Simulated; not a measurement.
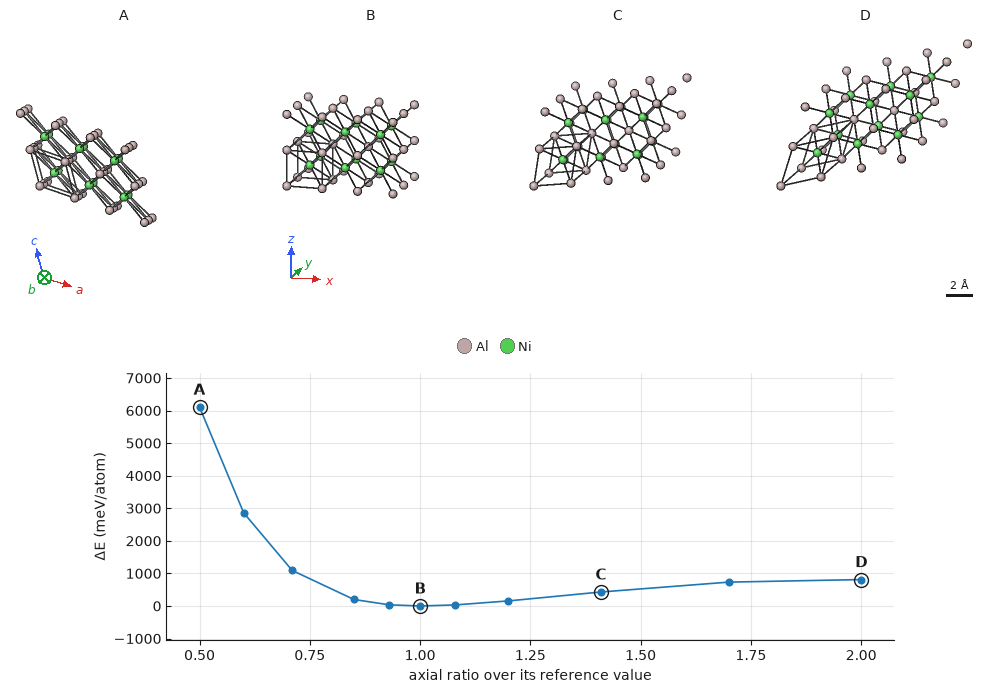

Solid AlNi (Pm-3m): the ratio of the cell's length along [111] to its lengths across, counted as 1 for the reference, is changed at fixed volume (a trigonal path), with the atoms kept at their fractional coordinates. x, y and z are the Cartesian axes of the input. The lettered frames are marked on the plot. The picture is a ball-and-stick view of the cell of the calculation, repeated 3 × 2 × 2 with one cell outlined, seen slightly off an axis.

Computed with an electronic-structure code, DFT PBE, scalar-relativistic, plane waves, PAW. Set-up: plane-wave cutoff 420 eV; k-point mesh 18 × 18 × 18; occupations gaussian; smearing width 0.15 eV; no spin polarisation. Energies (free energies at the smearing named) are counted from the cell as listed in its source, which wasn't relaxed.

What does the scan show?

The lowest computed point lies at the relative ratio 1.00 (0 meV/atom). The end points stand at 6104 meV/atom (0.50) and 810 meV/atom (2.00). The unrelaxed reference is under a pressure of 2.1 GPa. The distortion takes the space group from Pm-3m to R-3m, except for Fm-3m at 2.00. At the relative ratio 2.00 the cell of the drawing goes a 2.881 → 3.234 Å, b 2.881 → 3.234 Å, c 2.881 → 3.234 Å, α 90.0° → 60.0°, β 90.0° → 60.0°, γ 90.0° → 60.0°.

Run times: 11 of the runs behind this (PBE single point; inputs of 2 atoms) took 11 to 33 s of wall time each (median 23 s), on one thread of Intel Xeon at 2.5 GHz (Skylake/Cascade Lake). Launch command: `dft run input.yaml --threads 1 --pin off --max-ram 2560MiB --backend cpu --events-out ev --progress --plain --runs-dir out`. The hosts were shared, so the times are rough. The program was a development build.
